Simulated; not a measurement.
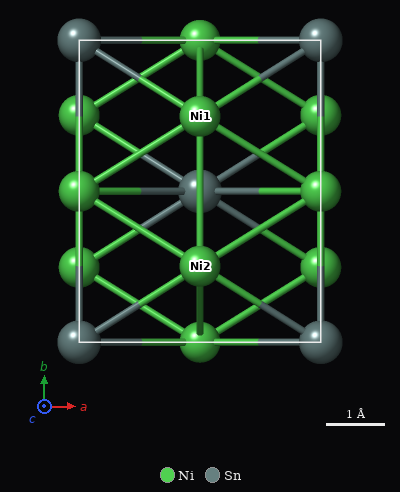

**Figure 1.** The structure (ball-and-stick view of the cell of the calculation, along the c axis; atoms are numbered from 1 in the order of the input). An atom can appear more than once, as a periodic image.

# Ni₃Sn: one change and its effect

System: Ni₃Sn (Pmmn, 8 atoms in the cell).
Method of run A: DFT LDA, scalar-relativistic, plane waves, PAW, no spin polarisation.

The structure derives from a Materials Project entry. Text and figures count atoms from 1; the logs count them from 0 in places.

## Input, run A
```yaml
crystal:
  lattice:
    - [4.22470335, 0.0, 0.0]
    - [0.0, 5.27822197, 0.0]
    - [0.0, 0.0, 4.4973683]
  atoms:
    - { symbol: Ni, position: [0.5, 0.74814595, 0.83104506] }
    - { symbol: Ni, position: [0.5, 0.25185405, 0.83104506] }
    - { symbol: Ni, position: [0.0, 0.75185405, 0.16895494] }
    - { symbol: Ni, position: [0.0, 0.24814595, 0.16895494] }
    - { symbol: Ni, position: [0.0, 0.5, 0.69570259] }
    - { symbol: Ni, position: [0.5, 0.0, 0.30429741] }
    - { symbol: Sn, position: [0.5, 0.5, 0.32969023] }
    - { symbol: Sn, position: [0.0, 0.0, 0.67030977] }
basis:
  ecutwfc: 420
kpoints:
  mp_grid: { grid: [8, 8, 8] }
hamiltonian:
  xc: lda
scf:
  occupations: { method: gaussian, width: 0.1 }
output:
  forces: true
  stress: true
  eigenvalues: true
```

Launched with:
```bash
dft run input.yaml --threads 2 --pin off --max-ram 5120MiB --backend cpu --events-out ev --progress --plain --runs-dir out
```

Hardware: 2 threads of Intel Xeon @ 2.50GHz (Skylake/Cascade Lake), 189 GiB of memory available, shared host.

## Output, shortened to warnings, some set-up lines, iterations and results (run A)
```
Basis set: ecut = 420 eV, 1981 PW (Γ)
Symmetry: 8 space group operations
k-points: 125 of 512
Initial density: superposition of atomic densities (neutral atoms: chi_scale 0, normalization atom), corrected by the library's trained network
[...]
SCF iter   1: F=—  HF=-46401.070841 eV  |F-HF|=—  |Δ(HF+E_count)|=         —  Δρ=2.47e-2  dr2=3.10e-1  ethr=1.77e-3  ⟨swp⟩=5.5  Hψ=36833  notcnv=0  defer=183
SCF iter   2: F=—  HF=-46401.018985 eV  |F-HF|=—  |Δ(HF+E_count)|=   5.19e-2  Δρ=6.60e-3  dr2=2.40e-2  ethr=2.28e-4  ⟨swp⟩=2.8  Hψ=19373  notcnv=0  defer=887
SCF iter   3: F=—  HF=-46401.015308 eV  |F-HF|=—  |Δ(HF+E_count)|=   3.68e-3  Δρ=2.07e-3  dr2=3.02e-3  ethr=1.76e-5  ⟨swp⟩=1.5  Hψ=11721  notcnv=0  defer=887
SCF iter   4: F=—  HF=-46401.014707 eV  |F-HF|=—  |Δ(HF+E_count)|=   6.00e-4  Δρ=3.25e-4  dr2=1.22e-4  ethr=2.22e-6  ⟨swp⟩=2.3  Hψ=13966  notcnv=0  defer=887
SCF iter   5: F=—  HF=-46401.014712 eV  |F-HF|=—  |Δ(HF+E_count)|=   4.32e-6  Δρ=1.39e-4  dr2=2.67e-5  ethr=9.01e-8  ⟨swp⟩=2.4  Hψ=14852  notcnv=0  defer=887
SCF iter   6: F=—  HF=-46401.014700 eV  |F-HF|=—  |Δ(HF+E_count)|=   1.19e-5  Δρ=5.58e-5  dr2=3.07e-6  ethr=1.96e-8  ⟨swp⟩=2.0  Hψ=13175  notcnv=0  defer=887
SCF iter   7: F=—  HF=-46401.014699 eV  |F-HF|=—  |Δ(HF+E_count)|=   3.42e-7  Δρ=1.81e-5  dr2=3.47e-7  ethr=2.26e-9  ⟨swp⟩=2.3  Hψ=13589  notcnv=0  defer=887
SCF iter   8: F=-46401.014699 eV  HF=-46401.014699 eV  |F-HF|=3.95e-8  |Δ(HF+E_count)|=   7.04e-8  Δρ=6.16e-6  dr2=3.21e-8  ethr=7.35e-11  ⟨swp⟩=9.4  Hψ=48908  notcnv=0
SCF 1 converged in 8 iterations: F = -46401.014699 eV  dr2 = 3.21e-8
SCF converged after 8 iterations
Free energy (F): -46401.014699 eV
Harris-Foulkes:  -46401.014699 eV  (|F-HF|=3.95e-8)
Internal energy: -46400.991770 eV  (E = F + TS)
E sigma→0 (E₀):  -46401.003234 eV
Entropy (-TS):   -0.022930 eV (-2.866 meV/atom)
Fermi energy:    17.722204 eV
--- Per-component energies (eV) ---
  E_band       = -1676.488127
  E_kinetic    = 2097.909976
  E_local      = -22952.195185  (includes V_loc(G=0)·N_el)
  E_nonlocal   = 3803.379285
  E_hartree    = 10077.588959
  E_xc         = -1267.120387
  E_vxc        = -857.126493  (∫ρ·V_xc dr)
  E_paw        = -17402.182157  (= ΣΔE_a)
  E_vpaw       = -3923.641653  (= ΣTr[D̂ρ^β])
  E_aug_tail   = 0.002558  (compensation charges beyond the density's cutoff)
  E_ewald      = -20761.829338
  E_core_change = 3.454519  (= ΣΔE_core)
  E_smearing   = -0.022930  (= −TS)
  E_closure    = -0.000000  (closes the sum)
  Σ components = -46401.014699   (vs F -46401.014699, Δ=0.00e0)
--- Forces (eV/Å), atoms counted from 1 ---
  atom   1  Ni     0.00000000    -0.02279344     0.03865556
  atom   2  Ni     0.00000000     0.02279344     0.03865556
  atom   3  Ni     0.00000000     0.02279344    -0.03865556
  atom   4  Ni    -0.00000000    -0.02279344    -0.03865556
  atom   5  Ni     0.00000000     0.00000000     0.04650985
  atom   6  Ni     0.00000000     0.00000000    -0.04650985
  atom   7  Sn     0.00000000     0.00000000    -0.01014399
  atom   8  Sn     0.00000000     0.00000000     0.01014399
  max |Σ_I F_I| component: 3.47e-18 eV/Å
--- Stress (GPa, compression-positive) ---
       -7.969571       0.000000       0.000000
        0.000000      -7.858817       0.000000
        0.000000       0.000000      -7.761409
  P = ⅓ Tr σ = -7.8633 GPa (-78.633 kbar)
```

Run B used a changed input.

## The two runs side by side

```tsv
quantity	run A	run B
outcome	converged	converged
free energy per atom (eV)	−5800.1268	−5841.3854
energy per atom, smearing taken to zero (eV)	−5800.1254	−5841.3839
gap on the mesh (eV)	0.00	0.00
pressure (GPa)	−7.86	−1.76
largest force (eV/Å)	0.047	0.027
SCF iterations	8	8
irreducible k-points	125	125
plane waves at Γ	1981	1981
wall time (shared host)	75 s	70 s
```

Which change of the input explains these differences?

The change (lines with − go, lines with + come):
```diff
-  xc: lda
+  xc: pbesol
```

The total energies belong to different methods, so their difference says nothing on which is more stable or more accurate. The pressure goes from −7.86 to −1.76 GPa. The functional changes from LDA to PBEsol. Along LDA, PBEsol, PBE and RPBE the binding weakens and the preferred volume grows, so the same cell is under more pressure with the later ones. The number of SCF iterations is the same.

## Output, shortened to warnings, some set-up lines, iterations and results (run B)
```
Basis set: ecut = 420 eV, 1981 PW (Γ), exchange–correlation on 60×72×64 points (8 copies of the dense FFT grid, shifted against one another)
Symmetry: 8 space group operations
k-points: 125 of 512
Initial density: superposition of atomic densities (neutral atoms: chi_scale 0, normalization atom), corrected by the library's trained network
[...]
SCF iter   1: F=—  HF=-46731.147786 eV  |F-HF|=—  |Δ(HF+E_count)|=         —  Δρ=2.61e-2  dr2=4.07e-1  ethr=1.77e-3  ⟨swp⟩=5.5  Hψ=36937  notcnv=0  defer=169
SCF iter   2: F=—  HF=-46731.089189 eV  |F-HF|=—  |Δ(HF+E_count)|=   5.86e-2  Δρ=6.89e-3  dr2=3.69e-2  ethr=3.00e-4  ⟨swp⟩=3.0  Hψ=18881  notcnv=0  defer=889
SCF iter   3: F=—  HF=-46731.083798 eV  |F-HF|=—  |Δ(HF+E_count)|=   5.39e-3  Δρ=2.12e-3  dr2=4.92e-3  ethr=2.71e-5  ⟨swp⟩=1.2  Hψ=9544  notcnv=0  defer=889
SCF iter   4: F=—  HF=-46731.082976 eV  |F-HF|=—  |Δ(HF+E_count)|=   8.22e-4  Δρ=4.14e-4  dr2=1.62e-4  ethr=3.62e-6  ⟨swp⟩=2.0  Hψ=12276  notcnv=0  defer=889
SCF iter   5: F=—  HF=-46731.083008 eV  |F-HF|=—  |Δ(HF+E_count)|=   3.23e-5  Δρ=1.70e-4  dr2=3.93e-5  ethr=1.19e-7  ⟨swp⟩=2.0  Hψ=17071  notcnv=0  defer=889
SCF iter   6: F=—  HF=-46731.082978 eV  |F-HF|=—  |Δ(HF+E_count)|=   3.02e-5  Δρ=7.00e-5  dr2=6.28e-6  ethr=2.89e-8  ⟨swp⟩=2.0  Hψ=11984  notcnv=0  defer=889
SCF iter   7: F=—  HF=-46731.082977 eV  |F-HF|=—  |Δ(HF+E_count)|=   8.47e-7  Δρ=1.86e-5  dr2=2.90e-7  ethr=4.61e-9  ⟨swp⟩=2.0  Hψ=12794  notcnv=0  defer=889
SCF iter   8: F=-46731.082977 eV  HF=-46731.082977 eV  |F-HF|=1.95e-8  |Δ(HF+E_count)|=   4.57e-8  Δρ=5.44e-6  dr2=2.25e-8  ethr=7.35e-11  ⟨swp⟩=9.3  Hψ=48843  notcnv=0
SCF 1 converged in 8 iterations: F = -46731.082977 eV  dr2 = 2.25e-8
SCF converged after 8 iterations
Free energy (F): -46731.082977 eV
Harris-Foulkes:  -46731.082977 eV  (|F-HF|=1.95e-8)
Internal energy: -46731.059882 eV  (E = F + TS)
E sigma→0 (E₀):  -46731.071429 eV
Entropy (-TS):   -0.023095 eV (-2.887 meV/atom)
Fermi energy:    17.966766 eV
--- Per-component energies (eV) ---
  E_band       = -1658.736868
  E_kinetic    = 2093.073951
  E_local      = -22924.558095  (includes V_loc(G=0)·N_el)
  E_nonlocal   = 3786.168789
  E_hartree    = 10074.773199
  E_xc         = -1266.631907
  E_vxc        = -852.508123  (∫ρ·V_xc dr)
  E_paw        = -17733.812753  (= ΣΔE_a)
  E_vpaw       = -3910.446135  (= ΣTr[D̂ρ^β])
  E_aug_tail   = 0.002859  (compensation charges beyond the density's cutoff)
  E_ewald      = -20761.829338
  E_core_change = 1.753413  (= ΣΔE_core)
  E_smearing   = -0.023095  (= −TS)
  E_closure    = 0.000000  (closes the sum)
  Σ components = -46731.082977   (vs F -46731.082977, Δ=0.00e0)
--- Forces (eV/Å), atoms counted from 1 ---
  atom   1  Ni     0.00000000    -0.01519827     0.02184145
  atom   2  Ni     0.00000000     0.01519827     0.02184145
  atom   3  Ni     0.00000000     0.01519827    -0.02184145
  atom   4  Ni     0.00000000    -0.01519827    -0.02184145
  atom   5  Ni     0.00000000     0.00000000     0.00621552
  atom   6  Ni     0.00000000     0.00000000    -0.00621552
  atom   7  Sn     0.00000000     0.00000000     0.01583666
  atom   8  Sn     0.00000000     0.00000000    -0.01583666
  max |Σ_I F_I| component: 2.08e-17 eV/Å
--- Stress (GPa, compression-positive) ---
       -1.840278       0.000000       0.000000
        0.000000      -1.772679       0.000000
        0.000000       0.000000      -1.673998
  P = ⅓ Tr σ = -1.7623 GPa (-17.623 kbar)
```

For both runs: The run has no spin polarisation, so a magnetic state may lie lower. For run A: The cell is under a tension of 7.9 GPa at this level, so it is not at its equilibrium volume.
